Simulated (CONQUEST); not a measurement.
## BaTiO₃: 7 runs along one coordinate

System: BaTiO₃ (P4mm, 5 atoms in the cell).
Method: Kohn-Sham DFT of a periodic cell, PBE, PseudoDojo NC PBE, no spin polarisation (CONQUEST 1.3).

The 7 runs differ only in the geometry, by an even scaling of the cell at fixed fractional positions. The structure derives from an entry of the Crystallography Open Database.

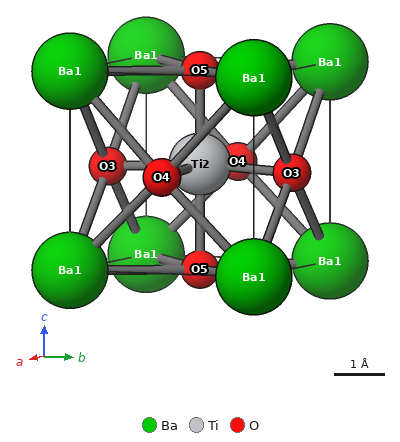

Figure 1. The structure of run 4 (ball-and-stick view of the cell of the calculation, seen at an oblique angle; atoms are numbered from 1 in the order of the input).

**Input of run 4**
```
IO.Title BaTiO3
IO.Coordinates coords.dat
IO.FractionalAtomicCoords T
IO.Iprint 2
IO.Iprint_init 1
General.NumberOfSpecies 3
General.PseudopotentialType hamann
AtomMove.TypeOfRun static
AtomMove.FullStress T
Grid.PointsAlongX 48
Grid.PointsAlongY 48
Grid.PointsAlongZ 48
DM.SolutionMethod diagon
Diag.MPMesh T
Diag.GammaCentred T
Diag.MPMeshX 7
Diag.MPMeshY 7
Diag.MPMeshZ 7
Diag.kT 0.00183747
minE.SCTolerance 1e-6
SC.MaxIters 100
IO.AtomChargeOutput T
%block ChemicalSpeciesLabel
1 137.330 Ba
2 47.880 Ti
3 16.000 O
%endblock
```

Command:
```bash
Conquest
```

Lattice vectors (Å) and fractional positions of run 4:
```
   3.999800    0.000000    0.000000
   0.000000    3.999800    0.000000
   0.000000    0.000000    4.018000
Ba  0.000000  0.000000  0.000000
Ti  0.500000  0.500000  0.510000
O   0.500000  0.000000  0.483000
O   0.000000  0.500000  0.483000
O   0.500000  0.500000  0.981000
```

Run 6 has the same physical settings and fractional positions; its lattice vectors (Å) are:
```
   4.052435    0.000000    0.000000
   0.000000    4.052435    0.000000
   0.000000    0.000000    4.070874
```

**Results, with one run withheld**

| run | volume per atom (Å³) | free energy per atom, from the lowest run given (meV) | pressure (GPa) | gap on the mesh (eV) |
| --- | --- | --- | --- | --- |
| 1 | 12.085 | 100.21 | 24.32 | 1.61 |
| 2 | 12.342 | 65.79 | 18.78 | 1.57 |
| 3 | 12.599 | 39.29 | 14.25 | 1.53 |
| 4 | 12.856 | 20.19 | 9.71 | 1.50 |
| 5 | 13.113 | 8.09 | 5.69 | 1.46 |
| 6 | 13.371 | ? | ? | ? |
| 7 | 13.628 | 0.00 | −0.81 | 1.40 |

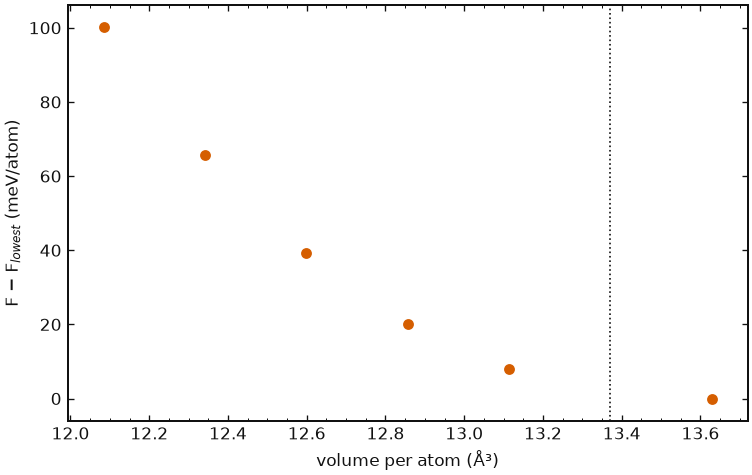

Figure 2. Free energy per atom of the runs given; the dotted line marks run 6.

Estimate the energy of run 6 from the others.

A cubic polynomial in V^(−2/3) (the Birch–Murnaghan form), fitted to the 6 runs given, misses them by at most 0.17 meV per atom. With x = V^(−2/3) − 0.18319 Å⁻², it reads F = 27.057 + 7406.1 x + 5.1557e+05 x² + 1.4443e+06 x³ (meV per atom). At run 6 it gives 1.36 meV per atom, and the run itself gives 1.48. The slope of the fit gives a pressure −dF/dV of 2.40 GPa there, and the run prints 2.46 GPa. The two needn't agree exactly: the fit is approximate, and the printed stress carries an error of its own. The fit has its minimum at 13.569 Å³ per atom, where V d²F/dV² gives 157 GPa. Cell shape and fractional positions are held, so this is the stiffness under even scaling; the relaxed bulk modulus wasn't computed. The gap on the mesh goes, without turning, from 1.61 eV in run 1 to 1.40 eV in run 7; run 6 has 1.43 eV. These are gaps of this functional on this mesh, which can miss the band edges; they aren't the measured gap.

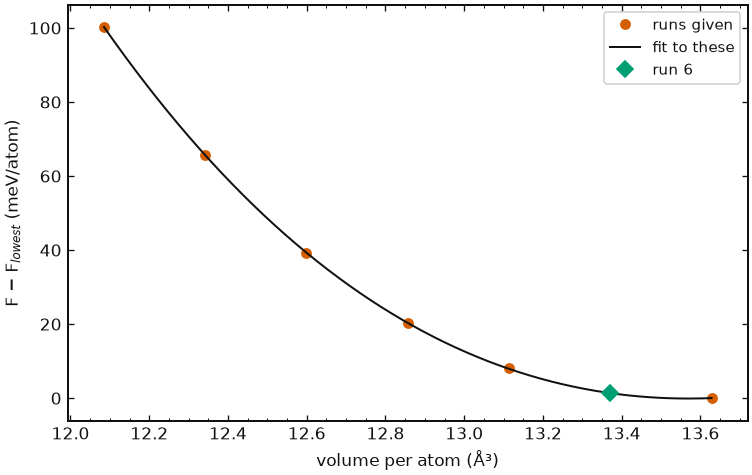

Figure 3. The fit and the withheld run.

**Some lines of the output (run 6)**
```
[...]
          DFT Total Energy                 :      -136.440060349762689 Ha
          Free Energy (E-TS)               :      -137.532876291333906 Ha
          DFT Total Energy                 :      -133.061243316537258 Ha
          DFT Total Energy                 :      -136.794818684015439 Ha
          DFT Total Energy                 :      -137.038618515895166 Ha
          DFT Total Energy                 :      -137.083423500675451 Ha
          DFT Total Energy                 :      -137.075934611508472 Ha
          DFT Total Energy                 :      -137.082109577698048 Ha
          DFT Total Energy                 :      -137.083898354009506 Ha
          DFT Total Energy                 :      -137.083966305031254 Ha
          DFT Total Energy                 :      -137.083989104179665 Ha
          DFT Total Energy                 :      -137.083989159562634 Ha
      |* DFT total energy        =      -137.083989159562634 Ha
    force: Average pressure:      2.46148508 GPa
```

Notes: Points of doubt noted for this run: small atomic basis. With a small basis of atomic orbitals these values can differ much from converged plane-wave results.

Time and hardware: 7 timed runs behind this (PBE equation of state) took 42 to 47 s of wall time each (median 44 s), on one thread of AMD EPYC 9R45 (Zen 5). The hosts were shared with other jobs.
